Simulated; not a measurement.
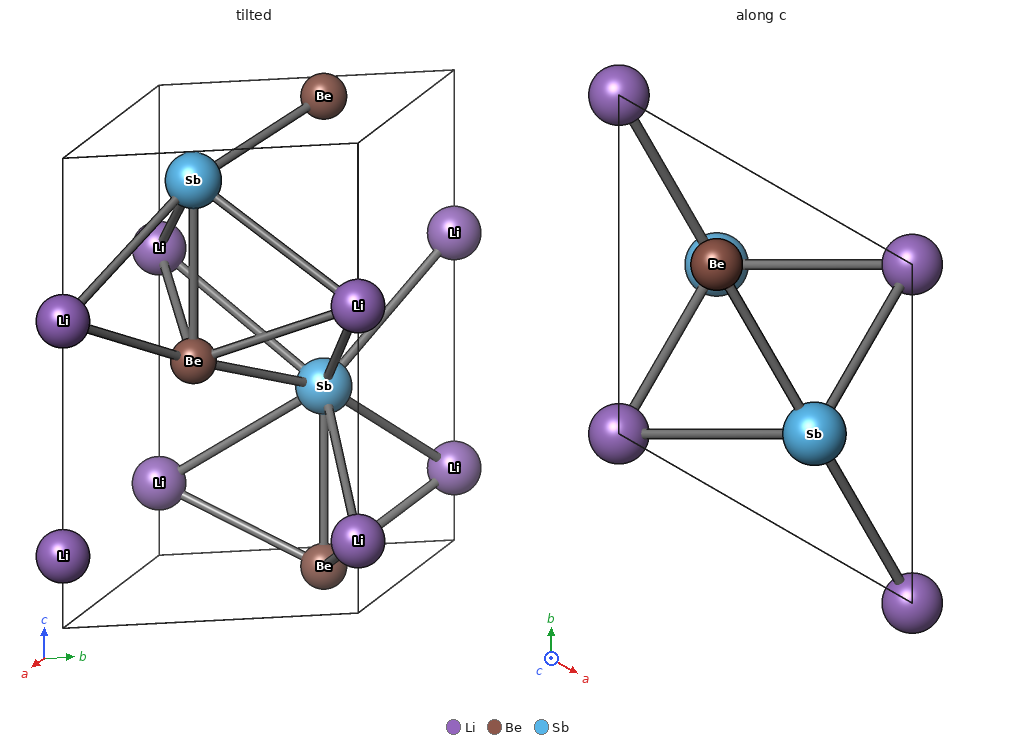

Ball-and-stick representation of a periodic structure, projected slightly off an axis and along the c axis. Atoms at the boundary of the conventional unit cell (the box) are drawn once for each face, edge or corner they touch.

- Its composition is LiBeSb.
- The symmetry is that of P6_3mc (No. 186), on a primitive hexagonal lattice.
- It has 6 atoms to the cell (2 Li, 2 Be, 2 Sb).
- Around each Li lie six Sb and three Be. Each Be atom has four Sb and three Li around it. Each Sb atom is coordinated by six Li and four Be.
- The bonds build a three-dimensional framework.

The model was built from a structure based on an entry of the Crystallography Open Database. It was relaxed at fixed volume with DFT PBE, scalar-relativistic, plane waves, PAW.

At this level of theory the cell isn't at rest (compressed, at 9 GPa), so its distances can differ from those at equilibrium, the more so the softer the solid.

Cost: the PBE fixed-volume relaxation behind this (6 atoms in its input) took 55 s of wall time on one thread (processor not recorded). The command was `dft run input.yaml --threads 1 --pin off --max-ram 2560MiB --backend cpu --events-out ev --progress --plain --runs-dir out`. The program was a development build.
